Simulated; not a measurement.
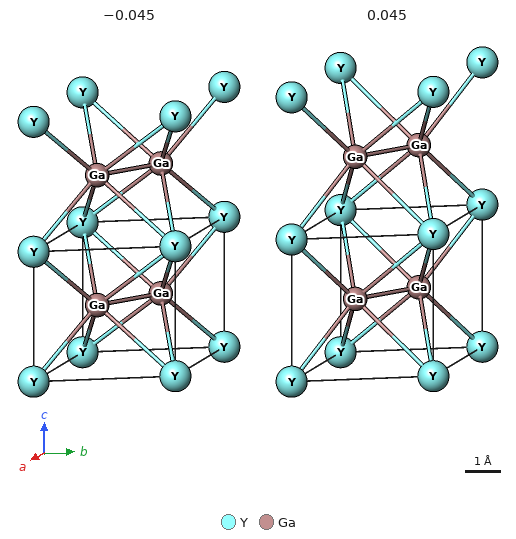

Solid YGa2 (set up in P6/mmm), under strain along c alone (the other axes held, atoms fixed by symmetry), with energies (extrapolated to zero smearing) counted from the relaxed crystal, which is the row at zero. The picture shows the first and the last member. Style: ball-and-stick. Shown: the cell of the calculation, repeated 1 × 1 × 2 with one cell outlined, slightly off an axis.

Computed with an electronic-structure code: DFT PBEsol, scalar-relativistic, plane waves, PAW. Set-up: plane-wave cutoff 420 eV; k-point mesh 12 × 12 × 10; occupations gaussian; smearing width 0.1 eV; no spin polarisation.

```
strain  energy (meV/atom)  a (Å)  c (Å)
−0.045              10.83  4.166  3.850
 −0.03               5.21  4.166  3.911
−0.015                  ?      ?      ?
   0.0               0.00  4.166  4.032
 0.015               1.32  4.166  4.092
  0.03               5.62  4.166  4.153
 0.045              12.99  4.166  4.213
```

Q: One row is withheld. What does the calculation give there?

A: A parabola through three neighbouring rows (−0.045, −0.03, 0.0) gives, with Lagrange weights, (−0.3333)(10.83) + (1.0000)(5.21) + (0.3333)(0.00) = 1.60 meV/atom. The calculation gives 1.31 meV/atom (a = 4.166 Å, c = 3.971 Å). The estimate is 0.29 meV/atom too high. From the first member to the last: Ga–Y 3.081 → 3.197 Å.

The whole series:

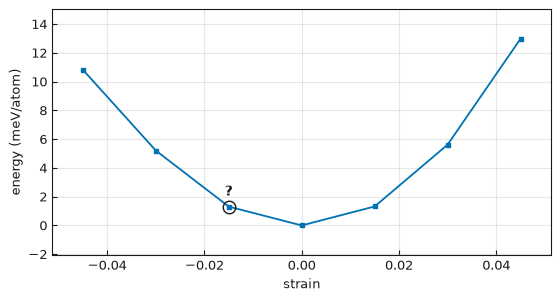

Run times: 7 of the runs behind this (PBEsol single point; inputs of 3 atoms) took 9.9 to 11 s of wall time each (median 10 s), on one thread (processor not recorded). The program was a development build.
